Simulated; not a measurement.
BaWO4: single-point calculation

BaWO4 (I4₁/a, 12 atoms in the cell), computed with DFT, r2SCAN, plane waves, PAW, no spin polarisation.

The structure derives from a Materials Project entry. The geometry comes from this level: r2SCAN.

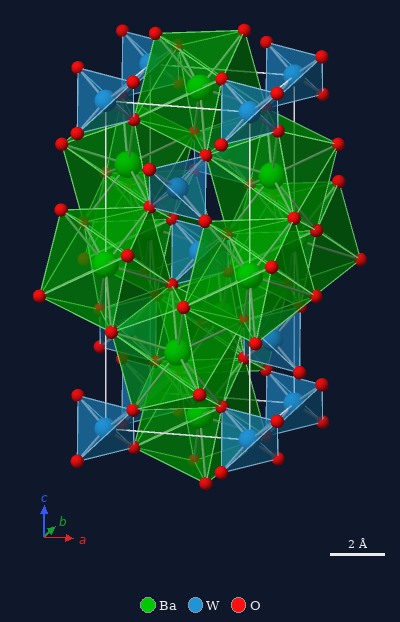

Figure 1. The structure (polyhedral view of the cell 2 times as large as that of the calculation, set on its symmetry axes, seen slightly off an axis; polyhedra are completed across the faces of the cell).

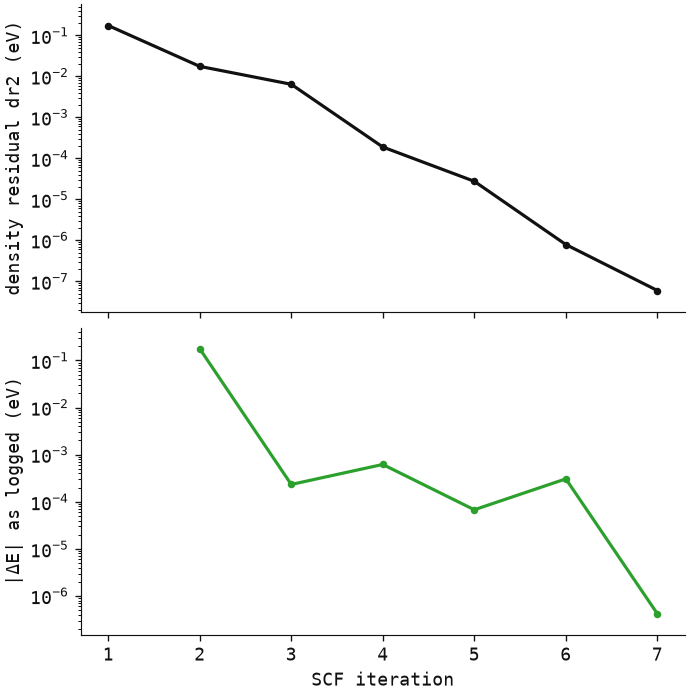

Figure 2. Convergence of the self-consistent field: density residual dr2 and size of the energy change against the SCF iteration. The residual falls at every step.

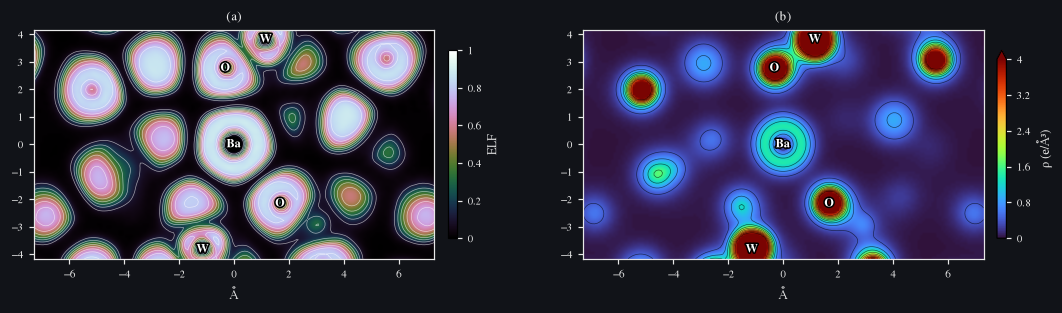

Figure 3. (a) electron localisation function; (b) valence electron density on the (111) plane of the conventional cell. W–O (1.78 Å): ρ is about 1.6 e/Å³ halfway; the ELF peaks at about 0.75 in the valence shell of O, 0.5 Å from its nucleus, and drops to about 0.30 between the two atoms. Ba–O (2.75 Å): the density is about 0.21 e/Å³ at the midpoint, with its minimum of 0.18 e/Å³ about 1.5 Å from Ba; the ELF is about 0.15 at the midpoint (two separate closed shells). Ba–O (2.79 Å): the density is about 0.2 e/Å³ at the midpoint, with its minimum of 0.17 e/Å³ about 1.5 Å from Ba; the ELF is about 0.10 at the midpoint, which marks two separate closed shells. Away from the nuclei the density in this plane falls to 0.01 e/Å³ at its lowest. The strong features right at Ba and W lie inside the PAW spheres (semicore, d or f shells) and say nothing about bonding. The plotted fields are those of the smooth pseudo-waves, so they aren't physical inside the PAW spheres.

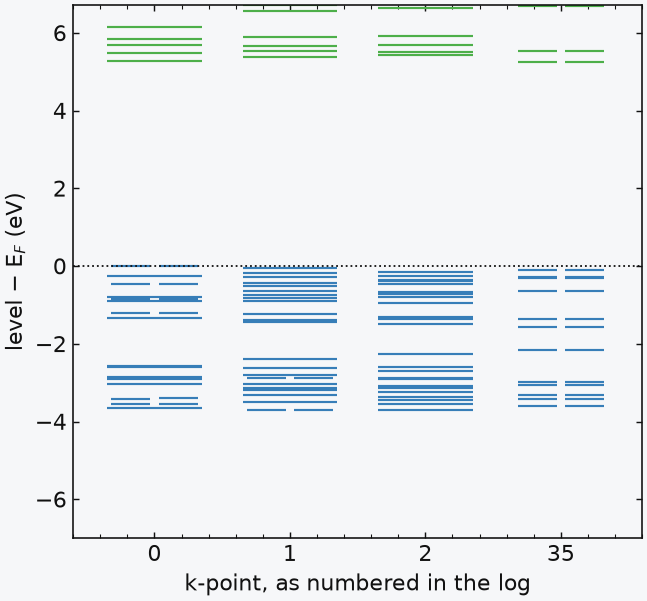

Figure 4. Kohn–Sham levels near the Fermi level (dotted) at the few k-points that the log prints; levels within 0.02 eV of each other stand side by side. Among these points the highest filled and lowest empty levels are 5.25 eV apart, which is the gap on the mesh.

The input that produced these results follows, with the program's output.

### Input file
```yaml
crystal:
  lattice:
    - [-2.8217502058, 2.8217502058, 6.3425245204]
    - [2.8217502058, -2.8217502058, 6.3425245204]
    - [2.8217502058, 2.8217502058, -6.3425245204]
  atoms:
    - { symbol: Ba, position: [0.25, 0.75, 0.5] }
    - { symbol: Ba, position: [0.5, 0.5, 0.0] }
    - { symbol: W, position: [0.75, 0.25, 0.5] }
    - { symbol: W, position: [0.0, 0.0, 0.0] }
    - { symbol: O, position: [0.1517936235, 0.0464262364, 0.3553751556] }
    - { symbol: O, position: [0.6910510809, 0.7964184679, 0.6446248444] }
    - { symbol: O, position: [0.0589489191, 0.4535815321, 0.8553751556] }
    - { symbol: O, position: [0.5464184679, 0.4017936235, 0.6053673871] }
    - { symbol: O, position: [0.2035815321, 0.8482063765, 0.8946326129] }
    - { symbol: O, position: [0.9535737636, 0.3089489191, 0.1053673871] }
    - { symbol: O, position: [0.7964262364, 0.9410510809, 0.3946326129] }
    - { symbol: O, position: [0.5982063765, 0.2035737636, 0.1446248444] }
kpoints:
  mp_grid: { grid: [6, 6, 6] }
  band_path:
    path:
      - [0.0, 0.0, 0.0]
      - [0.0, 0.0, 0.5]
      - [0.25, 0.25, 0.25]
      - [0.0, 0.5, 0.0]
      - [0.5, 0.5, -0.5]
      - [0.2994826363, 0.7005173637, -0.2994826363]
      - [-0.2994826363, 0.2994826363, 0.2994826363]
      - [-0.0989652726, 0.0989652726, 0.5]
      - [0.5, 0.5, -0.0989652726]
      - [0.489583, 0.489583, -0.489583]
    npoints: 1
hamiltonian:
  xc: r2scan
scf:
  occupations: { method: fixed }
  n_extra_bands: 7
output:
  forces: true
  stress: true
  eigenvalues: true
  write_density: true
  write_potential: true
  elf: true
  volumetric_format: npy
```

Launch command:
```bash
dft run input.yaml --threads 8 --pin off --max-ram 20275MiB --backend cpu --events-out ev --progress --plain --runs-dir out
```

### Log
```
scf.n_extra_bands = 7 over 48 filled bands (N_el = 96.0): the run solves 55 bands
Engine: dft, aarch64-unknown-linux-gnu
Pseudopotentials: kind: paw
Pseudopotential: Ba, paw, valence charge 10, recommended cutoff 500 eV (meta_gga), Ba.paw
Pseudopotential: W, paw, valence charge 14, recommended cutoff 500 eV (meta_gga), W.paw
Pseudopotential: O, paw, valence charge 6, recommended cutoff 500 eV (meta_gga), O.paw
Functional definition: r2SCAN
  parameter k0 = 0.174
  parameter k1 = 0.065
  parameter a1 = 4.9479
  exchange = r2scan_x(k0 = k0, k1 = k1, a1 = a1)
  correlation = r2scan_c
Crystal: 12 atoms, lattice volume = 202.004 Å³
Basis set: ecut = 500 eV, 5135 PW (Γ), exchange–correlation on 240×240×240 points (64 copies of the dense FFT grid, shifted against one another)
Bands: 55, of which v1, the nominal top of the filled ones, is band 48 counted from 1 (47 counted from 0)
Symmetry: 8 space group operations
Space group: I41/a (ITA 88), of the structure as read, at distance tolerance 5.9e-5 Å
k-points: 36 of 216
Non-local potential: Ba, projectors of the file, l = 0: 3, l = 1: 2, l = 2: 2, l = 3: 2
Non-local potential: W, projectors of the file, l = 0: 3, l = 1: 2, l = 2: 2, l = 3: 1
Non-local potential: O, projectors of the file, l = 0: 2, l = 1: 2, l = 2: 1
PAW form: soft (Blöchl's): semilocal exchange-correlation on the pseudo side does not see the compensation charge
PAW frozen core: Ba, regenerated for the run's functional (the file was generated under x = pbe(κ = 0.804, μ = 0.2195149727645171), c = pbe(β = 0.06672455060314922))
PAW frozen core: W, regenerated for the run's functional (the file was generated under x = pbe(κ = 0.804, μ = 0.2195149727645171), c = pbe(β = 0.06672455060314922))
PAW frozen core: O, regenerated for the run's functional (the file was generated under x = pbe(κ = 0.804, μ = 0.2195149727645171), c = pbe(β = 0.06672455060314922))
PAW one-centre angular grid: Ba, 302 points (default); XC on 160 Gauss nodes
PAW one-centre angular grid: W, 590 points (default); XC on 160 Gauss nodes
PAW one-centre angular grid: O, 302 points (default); XC on 160 Gauss nodes
Initial density: superposition of atomic densities (neutral atoms: chi_scale 0, normalization atom), corrected by the library's trained network
Initial wavefunctions: pseudopotential atomic-orbital guess
Functional: x = r2scan, c = r2scan; τ floored in thin density (d = 2e-4 eV/Å³)
SCF iter   1: F=—  HF=-37285.713194 eV  |F-HF|=—  |Δ(HF+E_count)|=         —  Δρ=8.19e-3  dr2=1.75e-1  dr2_τ=7.68e-1  ethr=1.77e-3  ⟨swp⟩=5.0  Hψ=7216  notcnv=0  defer=150
preconditioner: auto → Resta (q_TF=auto, 2.410 Å⁻¹)  ε∞=4.3  [insulator: Δε(μ)=5.402 eV  Ē_g=12.561 eV  n_scr=36 (ndim 8)  ℏωp=22.8 eV  f_vac=0.059  ε∞_Penn≈4.3]
SCF iter   2: F=—  HF=-37285.889860 eV  |F-HF|=—  |Δ(HF+E_count)|=   1.77e-1  Δρ=4.72e-3  dr2=1.76e-2  dr2_τ=1.23e-2  ethr=1.83e-4  ⟨swp⟩=2.6  Hψ=3797  notcnv=0  defer=162
SCF iter   3: F=—  HF=-37285.889627 eV  |F-HF|=—  |Δ(HF+E_count)|=   2.33e-4  Δρ=2.14e-3  dr2=6.43e-3  dr2_τ=5.84e-4  ethr=1.83e-5  ⟨swp⟩=2.4  Hψ=2823  notcnv=0  defer=180
SCF iter   4: F=—  HF=-37285.889008 eV  |F-HF|=—  |Δ(HF+E_count)|=   6.19e-4  Δρ=3.43e-4  dr2=1.89e-4  dr2_τ=2.68e-5  ethr=6.69e-6  ⟨swp⟩=3.0  Hψ=3449  notcnv=0  defer=180
SCF iter   5: F=—  HF=-37285.889076 eV  |F-HF|=—  |Δ(HF+E_count)|=   6.76e-5  Δρ=9.81e-5  dr2=2.75e-5  dr2_τ=1.38e-6  ethr=1.97e-7  ⟨swp⟩=2.0  Hψ=3243  notcnv=0  defer=175
SCF iter   6: F=—  HF=-37285.889382 eV  |F-HF|=—  |Δ(HF+E_count)|=   3.06e-4  Δρ=1.77e-5  dr2=7.86e-7  dr2_τ=6.98e-8  ethr=2.87e-8  ⟨swp⟩=2.0  Hψ=2874  notcnv=0  defer=120
SCF iter   7: F=-37285.889382 eV  HF=-37285.889382 eV  |F-HF|=2.34e-8  |Δ(HF+E_count)|=   4.20e-7  Δρ=4.20e-6  dr2=5.93e-8  dr2_τ=4.26e-9  ethr=1.04e-10  ⟨swp⟩=18.4  Hψ=17975  notcnv=0
SCF 1 converged in 7 iterations: F = -37285.889382 eV  dr2 = 5.93e-8
  greatest PAW one-centre occupation: 0.999 electrons in one spin orbital (limit 2), on the W atom at site 3 (counted from 0), in its partial waves of l = 0
NSCF: frozen V_eff on 10 k-points
SCF converged after 7 iterations
Free energy (F): -37285.889382 eV
Harris-Foulkes:  -37285.889382 eV  (|F-HF|=2.34e-8)
Internal energy: -37285.889382 eV  (E = F + TS)
E sigma→0 (E₀):  -37285.889382 eV
Fermi energy:    5.535539 eV
--- Per-component energies (eV) ---
  E_band       = -808.792513
  E_kinetic    = 2639.613640
  E_local      = -6716.516822  (includes V_loc(G=0)·N_el)
  E_nonlocal   = 490.571690
  E_hartree    = 2483.788940
  E_xc         = -1397.446364
  E_vxc        = -1659.252348  (∫ρ·V_xc dr)
  E_paw        = -28966.712131  (= ΣΔE_a)
  E_vpaw       = -628.423123  (= ΣTr[D̂ρ^β])
  E_aug_tail   = 0.008113  (compensation charges beyond the density's cutoff)
  E_vtau       = 97.615959  (kinetic-family band-sum trace: ∫τ·v_τ [+ j·A + Jᵃ·Aᵃ] dr)
  E_ewald      = -5817.905855
  E_core_change = -1.290593  (= ΣΔE_core)
  E_smearing   = -0.000000  (= −TS)
  E_closure    = -0.000000  (closes the sum)
  Σ components = -37285.889382   (vs F -37285.889382, Δ=0.00e0)
--- Forces (eV/Å), atoms counted from 1 ---
  atom   1  Ba     0.00000000     0.00000000     0.00000000
  atom   2  Ba    -0.00000000     0.00000000    -0.00000000
  atom   3  W      0.00000000     0.00000000    -0.00000000
  atom   4  W     -0.00000000    -0.00000000     0.00000000
  atom   5  O      0.00047647     0.00157084    -0.00196925
  atom   6  O     -0.00047647    -0.00157084    -0.00196925
  atom   7  O      0.00047647     0.00157084     0.00196925
  atom   8  O      0.00157084    -0.00047647    -0.00196925
  atom   9  O     -0.00157084     0.00047647     0.00196925
  atom  10  O      0.00157084    -0.00047647     0.00196925
  atom  11  O     -0.00157084     0.00047647    -0.00196925
  atom  12  O     -0.00047647    -0.00157084     0.00196925
  max |Σ_I F_I| component: 1.73e-18 eV/Å
--- Stress (GPa, compression-positive) ---
        0.017598      -0.000001      -0.000000
        0.000001       0.017598      -0.000000
       -0.000000      -0.000000       0.003586
  P = ⅓ Tr σ = 0.0129 GPa (0.129 kbar)
--- Band table (eV; the first three rows and the last of 36) ---
  k-point 0: bands = ["-69.3354", "-69.3353", "-33.1484", "-33.1484", "-33.1468", "-33.1468", "-33.1360", "-33.1282", "-19.2864", "-19.1912", "-11.9343", "-11.5968", "-11.4409", "-11.2715", "-11.2715", "-11.2390", "-11.1470", "-11.1470", "-4.1872", "-4.1872", "-4.1790", "-3.9637", "-3.9637", "-3.9439", "1.8828", "1.9813", "1.9813", "2.1260", "2.1368", "2.5030", "2.6286", "2.6506", "2.6506", "2.6807", "2.9327", "2.9533", "4.1965", "4.3313", "4.3313", "4.6356", "4.6932", "4.6932", "4.7447", "5.0644", "5.0644", "5.2852", "5.5355", "5.5355", "10.8245", "11.0211", "11.2277", "11.3756", "11.6833", "12.3027", "12.3027"]
  k-point 1: bands = ["-69.3354", "-69.3353", "-33.1484", "-33.1483", "-33.1471", "-33.1469", "-33.1353", "-33.1286", "-19.2784", "-19.1968", "-11.9515", "-11.6283", "-11.4165", "-11.2742", "-11.2627", "-11.2276", "-11.1644", "-11.1307", "-4.1928", "-4.1693", "-4.1623", "-3.9846", "-3.9599", "-3.9433", "1.8286", "1.8304", "2.0349", "2.2130", "2.3496", "2.4001", "2.5089", "2.6470", "2.6669", "2.7425", "2.9050", "3.1373", "4.0867", "4.1548", "4.3016", "4.6315", "4.7234", "4.8025", "4.9063", "5.0208", "5.1057", "5.2522", "5.3668", "5.4929", "10.9187", "11.0778", "11.1987", "11.4336", "12.1036", "12.2428", "12.5064"]
  k-point 2: bands = ["-69.3354", "-69.3353", "-33.1484", "-33.1481", "-33.1476", "-33.1473", "-33.1337", "-33.1299", "-19.2589", "-19.2130", "-11.9203", "-11.6917", "-11.3500", "-11.2892", "-11.2763", "-11.2019", "-11.1872", "-11.1548", "-4.1920", "-4.1420", "-4.1378", "-4.0359", "-3.9758", "-3.9495", "1.8400", "1.9918", "2.0929", "2.1632", "2.3015", "2.4058", "2.4503", "2.6195", "2.6604", "2.8263", "2.9437", "3.2642", "4.0561", "4.1814", "4.2213", "4.5920", "4.7457", "4.8190", "4.8686", "5.0632", "5.1563", "5.1787", "5.2840", "5.3724", "10.9641", "11.0384", "11.2357", "11.4453", "12.1709", "12.3004", "12.5719"]
  k-point 35: bands = ["-69.3354", "-69.3354", "-33.1496", "-33.1496", "-33.1456", "-33.1456", "-33.1321", "-33.1321", "-19.2385", "-19.2385", "-11.8645", "-11.8645", "-11.2899", "-11.2899", "-11.2354", "-11.2354", "-11.1270", "-11.1270", "-4.1631", "-4.1631", "-4.0526", "-4.0526", "-4.0009", "-4.0009", "1.9235", "1.9235", "2.1038", "2.1038", "2.2304", "2.2304", "2.4782", "2.4782", "2.5654", "2.5654", "3.3886", "3.3886", "3.9624", "3.9624", "4.1659", "4.1659", "4.8899", "4.8899", "5.2228", "5.2228", "5.2673", "5.2673", "5.4370", "5.4370", "10.7895", "10.7895", "11.0805", "11.0805", "12.2242", "12.2242", "13.1392"]
```

### File rho_z.tsv
```
# z_ang	rho[e/angstrom^3]
# format = dft-planar-average/11
# lattice	-2.821750206	2.821750206	6.342524520
# lattice	2.821750206	-2.821750206	6.342524520
# lattice	2.821750206	2.821750206	-6.342524520
# sites	12
# site	56	2.821750206	0.000000000	3.171262260
# site	56	0.000000000	0.000000000	6.342524520
# site	74	0.000000000	2.821750206	3.171262260
# site	74	0.000000000	0.000000000	0.000000000
# site	8	0.705459472	1.300100365	-0.996761316
# site	8	2.116290734	1.521649841	5.345763204
# site	8	3.527209678	1.300100365	-2.174500944
# site	8	1.300100365	2.116290734	2.174500944
# site	8	4.343400047	0.705459472	0.996761316
# site	8	-1.521649841	2.116290734	7.339285837
# site	8	1.521649841	0.705459472	8.517025464
# site	8	-0.705459472	1.521649841	4.168023576
0.000000	5.265311e-1
0.124891	5.289280e-1
0.249782	5.351501e-1
0.374674	5.426277e-1
0.499565	5.480425e-1
0.624456	5.483231e-1
0.749347	5.414072e-1
0.874239	5.265740e-1
0.999130	5.043851e-1
1.124021	4.764194e-1
1.248912	4.449902e-1
1.373804	4.129213e-1
1.498695	3.833352e-1
1.623586	3.593587e-1
1.748477	3.437157e-1
1.873369	3.382784e-1
1.998260	3.437157e-1
2.123151	3.593587e-1
2.248042	3.833352e-1
2.372934	4.129213e-1
2.497825	4.449902e-1
2.622716	4.764194e-1
2.747607	5.043851e-1
2.872499	5.265740e-1
2.997390	5.414072e-1
3.122281	5.483231e-1
3.247172	5.480425e-1
3.372064	5.426277e-1
3.496955	5.351501e-1
3.621846	5.289280e-1
3.746737	5.265311e-1
3.871629	5.289280e-1
3.996520	5.351501e-1
4.121411	5.426277e-1
4.246302	5.480425e-1
4.371194	5.483231e-1
4.496085	5.414072e-1
4.620976	5.265740e-1
4.745867	5.043851e-1
4.870759	4.764194e-1
4.995650	4.449902e-1
5.120541	4.129213e-1
5.245432	3.833352e-1
5.370324	3.593587e-1
5.495215	3.437157e-1
5.620106	3.382784e-1
5.744997	3.437157e-1
5.869889	3.593587e-1
5.994780	3.833352e-1
6.119671	4.129213e-1
6.244562	4.449902e-1
6.369454	4.764194e-1
6.494345	5.043851e-1
6.619236	5.265740e-1
6.744127	5.414072e-1
6.869019	5.483231e-1
6.993910	5.480425e-1
7.118801	5.426277e-1
7.243692	5.351501e-1
7.368584	5.289280e-1
```

### File v_z.tsv
```
# z_ang	v_es[eV]	v_tot[eV]
# format = dft-planar-average/11
# xc	r2scan
# density_cutoff_ev	2000
# datasets	Ba=:simpson_from_first_knot:soft:shift=0	W=:simpson_from_first_knot:soft:shift=0	O=:simpson_from_first_knot:soft:shift=0
# lattice	-2.821750206	2.821750206	6.342524520
# lattice	2.821750206	-2.821750206	6.342524520
# lattice	2.821750206	2.821750206	-6.342524520
# sites	12
# site	56	2.821750206	0.000000000	3.171262260
# site	56	0.000000000	0.000000000	6.342524520
# site	74	0.000000000	2.821750206	3.171262260
# site	74	0.000000000	0.000000000	0.000000000
# site	8	0.705459472	1.300100365	-0.996761316
# site	8	2.116290734	1.521649841	5.345763204
# site	8	3.527209678	1.300100365	-2.174500944
# site	8	1.300100365	2.116290734	2.174500944
# site	8	4.343400047	0.705459472	0.996761316
# site	8	-1.521649841	2.116290734	7.339285837
# site	8	1.521649841	0.705459472	8.517025464
# site	8	-0.705459472	1.521649841	4.168023576
0.000000	2.826412e0	-8.033535e0
0.124891	2.846851e0	-7.999351e0
0.249782	2.901288e0	-7.899440e0
0.374674	2.979667e0	-7.739663e0
0.499565	3.083323e0	-7.525654e0
0.624456	3.224598e0	-7.258126e0
0.749347	3.418552e0	-6.928336e0
0.874239	3.686939e0	-6.514518e0
0.999130	4.033222e0	-6.018862e0
1.124021	4.445938e0	-5.467373e0
1.248912	4.898302e0	-4.899768e0
1.373804	5.343429e0	-4.366529e0
1.498695	5.738399e0	-3.908920e0
1.623586	6.042762e0	-3.565725e0
1.748477	6.230588e0	-3.359315e0
1.873369	6.293376e0	-3.291572e0
1.998260	6.230588e0	-3.359315e0
2.123151	6.042762e0	-3.565725e0
2.248042	5.738399e0	-3.908920e0
2.372934	5.343429e0	-4.366529e0
2.497825	4.898302e0	-4.899768e0
2.622716	4.445938e0	-5.467373e0
2.747607	4.033222e0	-6.018862e0
2.872499	3.686939e0	-6.514518e0
2.997390	3.418552e0	-6.928336e0
3.122281	3.224598e0	-7.258126e0
3.247172	3.083323e0	-7.525654e0
3.372064	2.979667e0	-7.739663e0
3.496955	2.901288e0	-7.899440e0
3.621846	2.846851e0	-7.999351e0
3.746737	2.826412e0	-8.033535e0
3.871629	2.846851e0	-7.999351e0
3.996520	2.901288e0	-7.899440e0
4.121411	2.979667e0	-7.739663e0
4.246302	3.083323e0	-7.525654e0
4.371194	3.224598e0	-7.258126e0
4.496085	3.418552e0	-6.928336e0
4.620976	3.686939e0	-6.514518e0
4.745867	4.033222e0	-6.018862e0
4.870759	4.445938e0	-5.467373e0
4.995650	4.898302e0	-4.899768e0
5.120541	5.343429e0	-4.366529e0
5.245432	5.738399e0	-3.908920e0
5.370324	6.042762e0	-3.565725e0
5.495215	6.230588e0	-3.359315e0
5.620106	6.293376e0	-3.291572e0
5.744997	6.230588e0	-3.359315e0
5.869889	6.042762e0	-3.565725e0
5.994780	5.738399e0	-3.908920e0
6.119671	5.343429e0	-4.366529e0
6.244562	4.898302e0	-4.899768e0
6.369454	4.445938e0	-5.467373e0
6.494345	4.033222e0	-6.018862e0
6.619236	3.686939e0	-6.514518e0
6.744127	3.418552e0	-6.928336e0
6.869019	3.224598e0	-7.258126e0
6.993910	3.083323e0	-7.525654e0
7.118801	2.979667e0	-7.739663e0
7.243692	2.901288e0	-7.899440e0
7.368584	2.846851e0	-7.999351e0
```

### Results in brief

```csv
quantity,value
outcome,converged
space group (tolerance 0.01 Å),I4₁/a (88)
electrons treated,96
free energy,−37285.8894 eV
Fermi energy,5.536 eV
gap on the k-point mesh,5.25 eV
pressure,0.01 GPa
largest force (length of the vector),0.003 eV/Å
hardware,"8 threads of Arm Neoverse V2, 24 GiB of memory available, shared host"
wall time,9.4 s (CPU time 69 s)
peak memory,2 GiB
```

### Notes

Spin–orbit coupling is left out, which matters for W.
